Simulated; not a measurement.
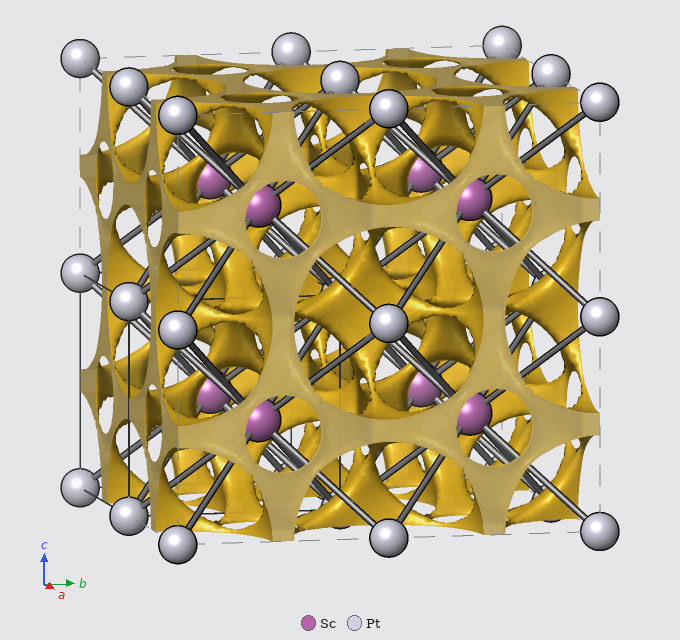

The yellow surface encloses the points that the centre of a probe sphere of radius 0.10 Å can occupy in ScPt (Pm-3m), computed on a grid of about 0.14 Å (2×2×2 cells shown, view slightly off an axis; pale faces close the region where the box cuts it).

Hard-sphere model; metallic radii: Sc 1.62 Å, Pt 1.39 Å.

Source of the atomic positions: the geometry relaxed at a target pressure of -1 GPa with DFT PBE, scalar-relativistic, plane waves, PAW.

```cif
data_structure
_symmetry_space_group_name_H-M 'Pm-3m'
_symmetry_Int_Tables_number 221
_cell_length_a 3.3115
_cell_length_b 3.3115
_cell_length_c 3.3115
_cell_angle_alpha 90.000
_cell_angle_beta 90.000
_cell_angle_gamma 90.000
_cell_volume 36.31
loop_
_atom_site_label
_atom_site_type_symbol
_atom_site_symmetry_multiplicity
_atom_site_Wyckoff_symbol
_atom_site_fract_x
_atom_site_fract_y
_atom_site_fract_z
_atom_site_occupancy
Sc1 Sc 1 b 0.50000 0.50000 0.50000 1
Pt1 Pt 1 a 0.00000 0.00000 0.00000 1
```

### Do these regions connect?

Where they connect, they form a three-dimensional network.

### What share of the cell can the probe's centre reach?

About 9.7 % of the volume (3.5 Å³ of 36.3 Å³).

### Give the largest included and the largest free sphere.

The largest sphere that fits anywhere has a diameter of 0.72 Å; the largest that can travel through the crystal, about 0.4 Å.

### How does the connectivity change as the probe shrinks?

Below a radius of about 0.20 Å the space forms a three-dimensional network. These are grid estimates, good to about 0.05 Å.

The run behind this (2 atoms in its input) took 12 s (wall time) on one thread (processor not recorded). The program was a development build.
